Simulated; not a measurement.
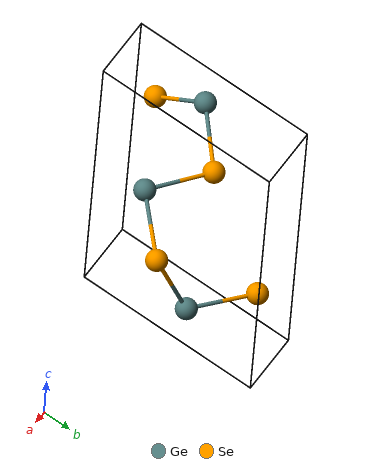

This ball-and-stick model is shown slightly off an axis. Lines trace the edges of the cell (the run's own, in a reduced setting).

```yaml
crystal:
  lattice:
    - [6.06743, 0.00000, 0.00000]
    - [0.00000, 6.06743, 0.00000]
    - [-3.03372, -3.03372, 4.82568]
  atoms:
    - { symbol: Ge, position: [0.50000, 0.50000, 0.00000] }
    - { symbol: Ge, position: [0.75000, 0.25000, 0.50000] }
    - { symbol: Se, position: [0.85872, 0.37503, 0.25003] }
    - { symbol: Se, position: [0.12500, 0.14128, 0.74997] }
    - { symbol: Se, position: [0.39130, 0.87500, 0.25003] }
    - { symbol: Se, position: [0.62497, 0.60870, 0.74997] }
```

Method used: DFT PBE, scalar-relativistic, plane waves, PAW. It ran with a basis cut at 420 eV, k-points about 0.24 Å⁻¹ apart, Gaussian smearing of 0.02 eV, no spin polarisation.

> How charged are the atoms, by the Bader scheme?

Ge +0.91 e; Se -0.46 e.

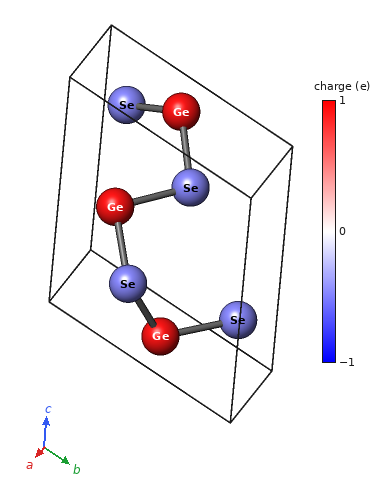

The atoms coloured by those charges.

The structure comes from a structure as deposited in the Crystallography Open Database. Earlier steps of the study may have refined or changed the cell and positions. A calculation with the program used it as input.

A run of the PBE single point behind this (6 atoms in its input) needed 2 min on 2 threads of Arm Neoverse V2, with a peak memory of 1 GiB. The command was `dft run input.yaml --threads 2 --pin off --max-ram 5120MiB --backend cpu --events-out ev --progress --plain --runs-dir out`. The host was shared with other jobs. The program was a development build.
